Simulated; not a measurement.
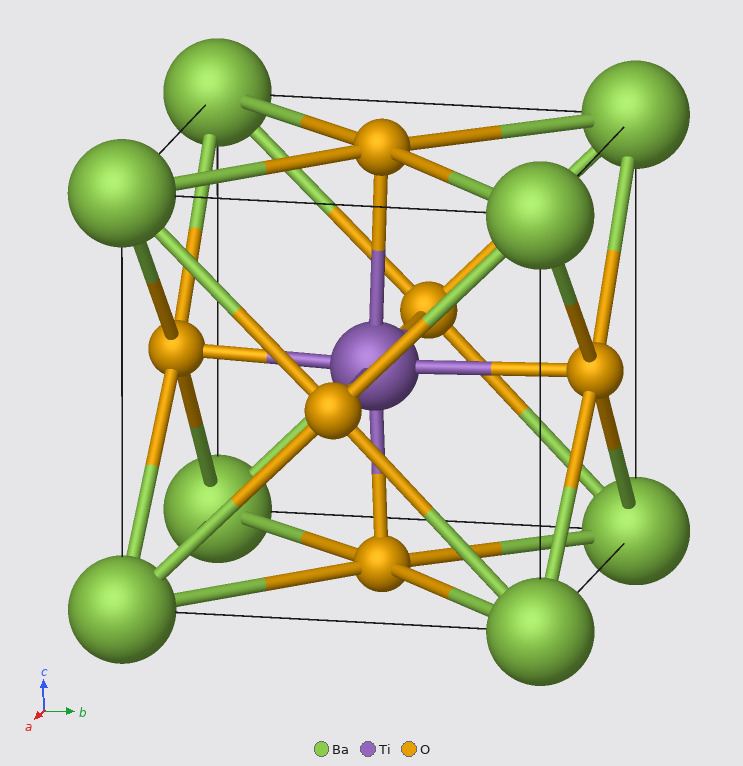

View slightly off an axis, drawn as a ball-and-stick model. The wireframe shows the simulation cell.

```xyz
5
Lattice="3.9915 0.0000 0.0000 0.0101 3.9915 0.0000 0.0101 0.0101 3.9915" Properties=species:S:1:pos:R:3 pbc="T T T"
Ba    0.0000    0.0000    0.0000
Ti    1.9537    1.9488    1.9439
O     2.0378    2.0327    0.0754
O     0.0857    2.0376    2.0325
O     2.0378    0.0806    2.0325
```

Electronic-structure method: DFT, PAW plane waves, r2SCAN. Parameters: a 500 eV plane-wave basis, Brillouin-zone sampling on a 7×7×7 mesh, Fermi-Dirac smearing of 0.01 eV, no spin polarisation.

### What does a Bader analysis give?

Ba +1.57 e; Ti +2.30 e; O -1.29 e.

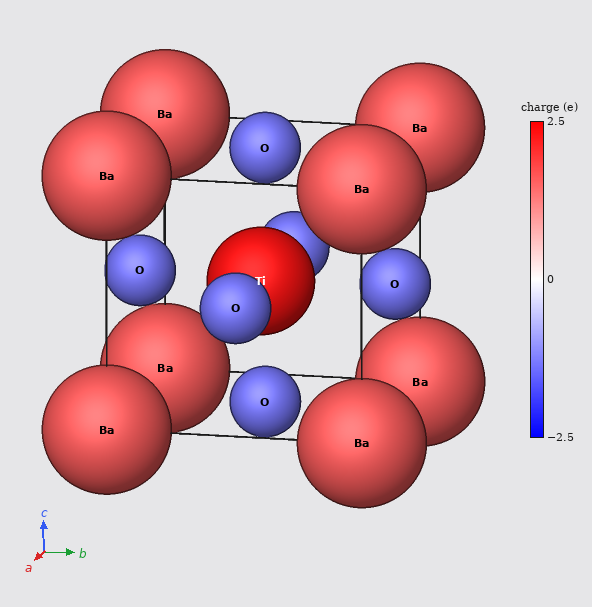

The atoms coloured by those charges.

Shown is a structure as deposited in the Crystallography Open Database, scaled to 99.0 % of the listed volume, as it stood before any relaxation. It was run through an electronic-structure code as a DFT input.

The run behind this (5 atoms in its input) took 59 s on one thread (processor not recorded). The program was a development build.
